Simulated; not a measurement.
# Si: 5 runs along one coordinate

System: Si (I4/mmm, 1 atom in the cell).
Method: DFT PBE+D3(BJ), scalar-relativistic, plane waves, PAW, no spin polarisation.

The 5 runs differ only in the geometry, by a strain of the cell at fixed fractional positions. Against run 3, the strain is εzz = η. The structure derives from a Materials Project entry.

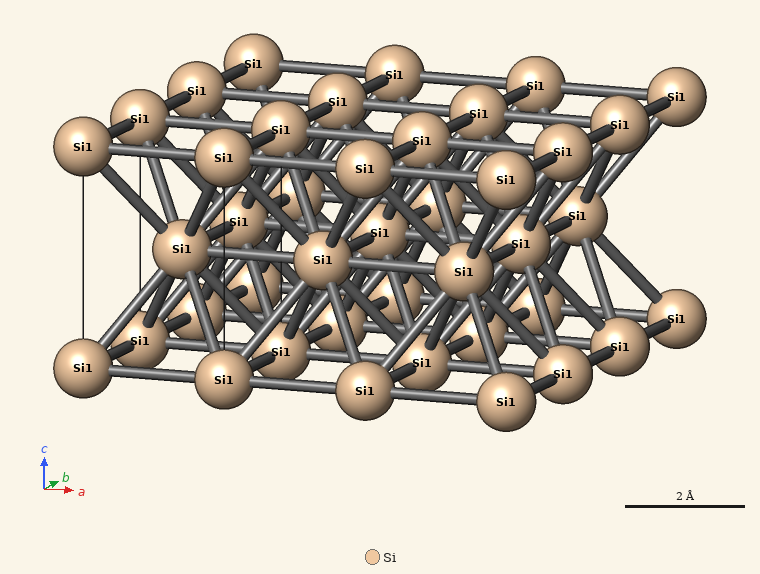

Figure 1. The structure of run 3 (ball-and-stick view of the cell 2 times as large as that of the calculation, set on its symmetry axes, repeated 3 × 3 × 1, seen slightly off an axis; atoms are numbered from 1 in the order of the input).

### Input of run 3
```yaml
crystal:
  lattice:
    - [0.0, 1.8152890139, 1.9108305409]
    - [1.8152890139, 0.0, 1.9108305409]
    - [1.8152890139, 1.8152890139, 0.0]
  atoms:
    - { symbol: Si, position: [0.0, 0.0, 0.0] }
basis:
  ecutwfc: 420
kpoints:
  mp_grid: { grid: [22, 22, 22] }
hamiltonian:
  xc: pbe
  dispersion: d3bj
scf:
  occupations: { method: gaussian, width: 0.15 }
output:
  forces: true
  stress: true
  eigenvalues: true
```

Lattice vectors (Å) and fractional positions of run 3:
```
   0.000000    1.815289    1.910831
   1.815289    0.000000    1.910831
   1.815289    1.815289    0.000000
Si  0.000000  0.000000  0.000000
```

Run 2 differs from it as follows:
```diff
-    - [0.0, 1.8152890139, 1.9108305409]
-    - [1.8152890139, 0.0, 1.9108305409]
+    - [0.0, 1.8152890139, 1.8630597774]
+    - [1.8152890139, 0.0, 1.8630597774]
```

### Results, with one run withheld

| run | strain parameter η (%) | free energy per atom, from the lowest run given (meV) | pressure (GPa) |
| --- | --- | --- | --- |
| 1 | −5.0000 | 74.65 | 16.44 |
| 2 | −2.5000 | ? | ? |
| 3 | 0.0000 | 26.85 | 9.19 |
| 4 | 2.5000 | 11.03 | 6.38 |
| 5 | 5.0000 | 0.00 | 3.86 |

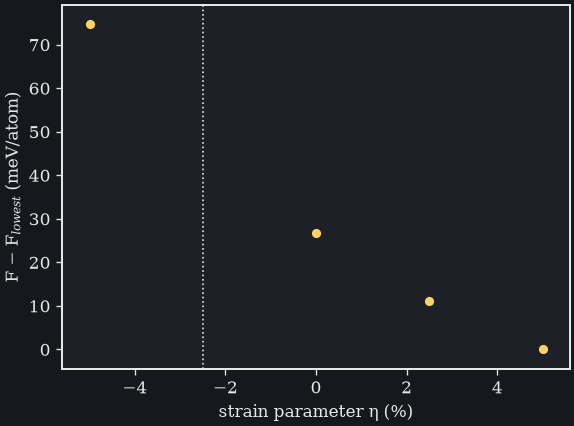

Figure 2. Free energy per atom of the runs given; the dotted line marks run 2.

Fit the runs given and predict run 2.

A quadratic polynomial in the coordinate, fitted to the 4 runs given, misses them by at most 0.13 meV per atom. With x = η − 0.6250, it reads F = 22.448 − 6.9388 x + 0.41575 x² (meV per atom). At run 2 it gives 48.19 meV per atom, and the run itself gives 46.44. The fit has no minimum inside this range.

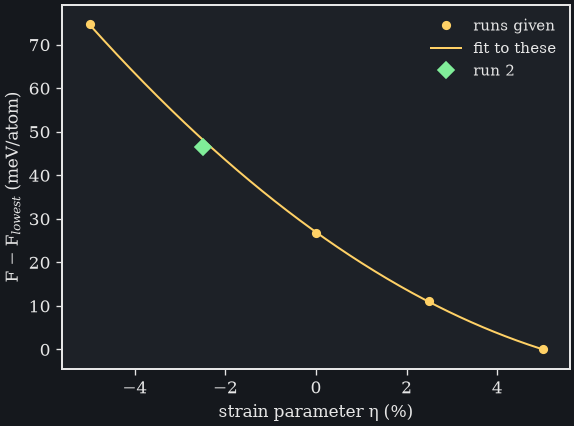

Figure 3. The fit and the withheld run.

### Output, shortened to warnings, some set-up lines, iterations and results (run 2)
```
Basis set: ecut = 420 eV, 259 PW (Γ), exchange–correlation on 36×36×36 points (8 copies of the dense FFT grid, shifted against one another)
Symmetry: 16 space group operations
k-points: 834 of 10648
Initial density: superposition of atomic densities (neutral atoms: chi_scale 0, normalization atom), corrected by the library's trained network
[...]
SCF iter   1: F=—  HF=-635.673963 eV  |F-HF|=—  |Δ(HF+E_count)|=         —  Δρ=3.98e-3  dr2=1.36e-3  ethr=1.77e-3  ⟨swp⟩=4.9  Hψ=46518  notcnv=0
SCF iter   2: F=—  HF=-635.673828 eV  |F-HF|=—  |Δ(HF+E_count)|=   1.36e-4  Δρ=1.88e-3  dr2=2.92e-4  ethr=3.40e-5  ⟨swp⟩=1.1  Hψ=11744  notcnv=0
SCF iter   3: F=—  HF=-635.673815 eV  |F-HF|=—  |Δ(HF+E_count)|=   1.22e-5  Δρ=7.80e-5  dr2=5.13e-7  ethr=7.29e-6  ⟨swp⟩=2.0  Hψ=6428  notcnv=0
SCF iter   4: F=—  HF=-635.673807 eV  |F-HF|=—  |Δ(HF+E_count)|=   8.61e-6  Δρ=2.00e-5  dr2=4.40e-8  ethr=1.28e-8  ⟨swp⟩=2.1  Hψ=6485  notcnv=0
SCF iter   5: F=-635.673807 eV  HF=-635.673807 eV  |F-HF|=5.37e-10  |Δ(HF+E_count)|=   1.60e-8  Δρ=4.16e-6  dr2=1.72e-9  ethr=1.10e-9  ⟨swp⟩=1.9  Hψ=6115  notcnv=0
SCF iter   6: F=-635.673807 eV  HF=-635.673807 eV  |F-HF|=7.96e-13  |Δ(HF+E_count)|=  4.38e-10  Δρ=1.40e-7  dr2=2.08e-12  ethr=4.30e-11  ⟨swp⟩=1.7  Hψ=15998  notcnv=0
SCF 1 converged in 6 iterations: F = -635.673807 eV  dr2 = 2.08e-12
SCF converged after 6 iterations
Free energy (F): -635.673807 eV
Harris-Foulkes:  -635.673807 eV  (|F-HF|=7.96e-13)
Internal energy: -635.669886 eV  (E = F + TS)
E sigma→0 (E₀):  -635.671846 eV
Entropy (-TS):   -0.003921 eV (-3.921 meV/atom)
Fermi energy:    13.183204 eV
--- Per-component energies (eV) ---
  E_band       = 27.255487
  E_kinetic    = 44.848198
  E_local      = 8.320463  (includes V_loc(G=0)·N_el)
  E_nonlocal   = 25.543950
  E_hartree    = 0.238230
  E_xc         = -57.510818
  E_vxc        = -49.825224  (∫ρ·V_xc dr)
  E_paw        = -512.381293  (= ΣΔE_a)
  E_vpaw       = -2.108369  (= ΣTr[D̂ρ^β])
  E_aug_tail   = 0.000006  (compensation charges beyond the density's cutoff)
  E_ewald      = -144.220404
  E_disp       = -0.508220  (pairwise vdW)
  E_smearing   = -0.003921  (= −TS)
  E_closure    = 0.000000  (closes the sum)
  Σ components = -635.673807   (vs F -635.673807, Δ=0.00e0)
--- Forces (eV/Å), atoms counted from 1 ---
  atom   1  Si    -0.00000000     0.00000000    -0.00000000
  max |Σ_I F_I| component: 2.47e-32 eV/Å
--- Stress (GPa, compression-positive) ---
       12.596827      -0.000000       0.000000
       -0.000000      12.596827       0.000000
        0.000000       0.000000      12.342342
  P = ⅓ Tr σ = 12.5120 GPa (125.120 kbar)
```

Cost: 5 timed runs behind this (PBE+D3(BJ) single point) took 1.5 to 3.9 s of wall time each (median 3.9 s), on one thread (processor not recorded). The program was a development build.
